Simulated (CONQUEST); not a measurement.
**TaSe2: 7 runs along one coordinate**

System: TaSe2 (P-3m1, 6 atoms in the cell).
Method: Kohn-Sham DFT of a periodic cell, PBE, PseudoDojo NC PBE, no spin polarisation (CONQUEST 1.3).

The 7 runs differ only in the geometry, by an even scaling of the cell at fixed fractional positions. The structure derives from a Materials Project entry.

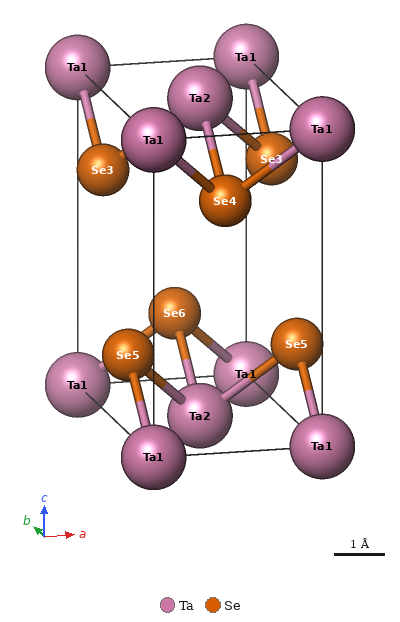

Figure 1. The structure of run 4 (ball-and-stick view of the cell of the calculation, seen slightly off an axis; atoms are numbered from 1 in the order of the input).

### Input of run 4
```
IO.Title TaSe2
IO.Coordinates coords.dat
IO.FractionalAtomicCoords T
IO.Iprint 2
IO.Iprint_init 1
General.NumberOfSpecies 2
General.PseudopotentialType hamann
AtomMove.TypeOfRun static
AtomMove.FullStress T
Grid.PointsAlongX 36
Grid.PointsAlongY 60
Grid.PointsAlongZ 64
DM.SolutionMethod diagon
Diag.MPMesh T
Diag.GammaCentred T
Diag.MPMeshX 8
Diag.MPMeshY 5
Diag.MPMeshZ 4
Diag.kT 0.00183747
minE.SCTolerance 1e-6
SC.MaxIters 100
IO.AtomChargeOutput T
%block ChemicalSpeciesLabel
1 180.950 Ta
2 78.960 Se
%endblock
```

Command:
```bash
OMP_NUM_THREADS=1 Conquest
```

Lattice vectors (Å) and fractional positions of run 4:
```
   3.509848    0.000000    0.000000
   0.000000    6.079235    0.000000
   0.000000    0.000000    6.599599
Ta  0.000000  0.000000  0.000000
Ta  0.500000  0.500000  0.000000
Se  0.000000  0.666667  0.753393
Se  0.500000  0.166667  0.753393
Se  0.000000  0.333333  0.246607
Se  0.500000  0.833333  0.246607
```

Run 2 has the same physical settings and fractional positions; its lattice vectors (Å) are:
```
   3.462411    0.000000    0.000000
   0.000000    5.997073    0.000000
   0.000000    0.000000    6.510404
```

### Results, with one run withheld

```tsv
run	volume per atom (Å³)	free energy per atom, from the lowest run given (meV)	pressure (GPa)
1	22.061	63.53	11.12
2	22.531	?	?
3	23.000	15.86	5.20
4	23.469	4.42	2.66
5	23.939	0.00	0.45
6	24.408	1.84	−1.72
7	24.878	9.84	−3.63
```

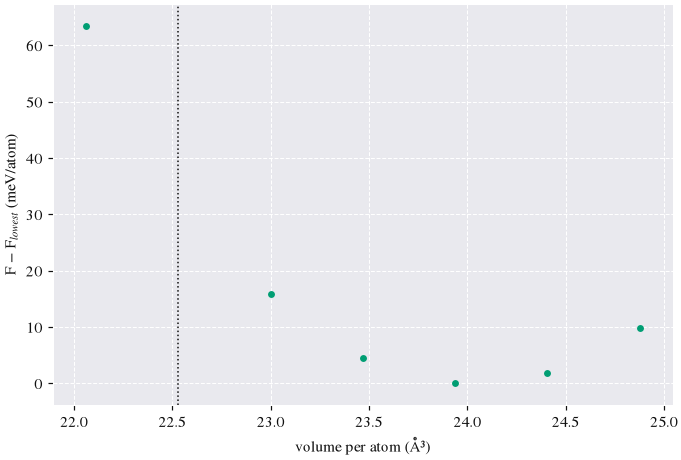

Figure 2. Free energy per atom of the runs given; the dotted line marks run 2.

Estimate the energy of run 2 from the others.

A cubic polynomial in V^(−2/3) (the Birch–Murnaghan form), fitted to the 6 runs given, misses them by at most 0.11 meV per atom. With x = V^(−2/3) − 0.12156 Å⁻², it reads F = 2.5138 + 3719.5 x + 1.2946e+06 x² + 6.7618e+05 x³ (meV per atom). At run 2 it gives 35.33 meV per atom, and the run itself gives 35.32. The slope of the fit gives a pressure −dF/dV of 8.07 GPa there, and the run prints 8.12 GPa. The two needn't agree exactly: the fit is approximate, and the printed stress carries an error of its own. The fit has its minimum at 24.020 Å³ per atom, where V d²F/dV² gives 111 GPa. Cell shape and fractional positions are held, so this is the stiffness under even scaling; the relaxed bulk modulus wasn't computed and can be far lower in a crystal of layers, chains or molecules like this one.

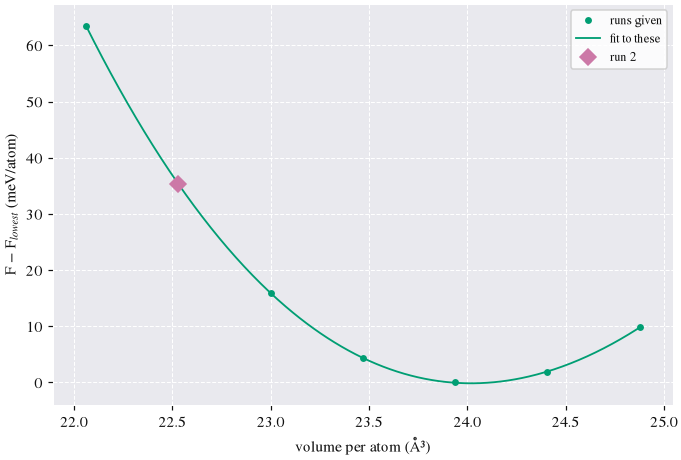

Figure 3. The fit and the withheld run.

### Some lines of the output (run 2)
```
[...]
          DFT Total Energy                 :      -614.698872916934647 Ha
          Free Energy (E-TS)               :      -615.137573424133166 Ha
          DFT Total Energy                 :      -615.131966937285938 Ha
          Free Energy (E-TS)               :      -615.136695819882902 Ha
          DFT Total Energy                 :      -615.135409753350586 Ha
          Free Energy (E-TS)               :      -615.136687939511603 Ha
          DFT Total Energy                 :      -615.135433242266913 Ha
          Free Energy (E-TS)               :      -615.136687907719761 Ha
          DFT Total Energy                 :      -615.135433563131755 Ha
          Free Energy (E-TS)               :      -615.136687718263602 Ha
          DFT Total Energy                 :      -615.135434530377097 Ha
      | Free Energy as E-TS      =      -615.136687718263602 Ha
      |* DFT total energy        =      -615.135434530377097 Ha
    force: Average pressure:      8.12073353 GPa
```

Notes: Points of doubt noted for this run: small atomic basis. Spin–orbit coupling is left out, which matters for Ta. With a small basis of atomic orbitals these values can differ much from converged plane-wave results.

Time and hardware: 7 timed runs behind this (PBE equation of state) took 96 s to 2.4 min of wall time each (median 1.7 min), on one thread of AMD EPYC 7R43 (Zen 3). The hosts were shared with other jobs, which can slow a run.
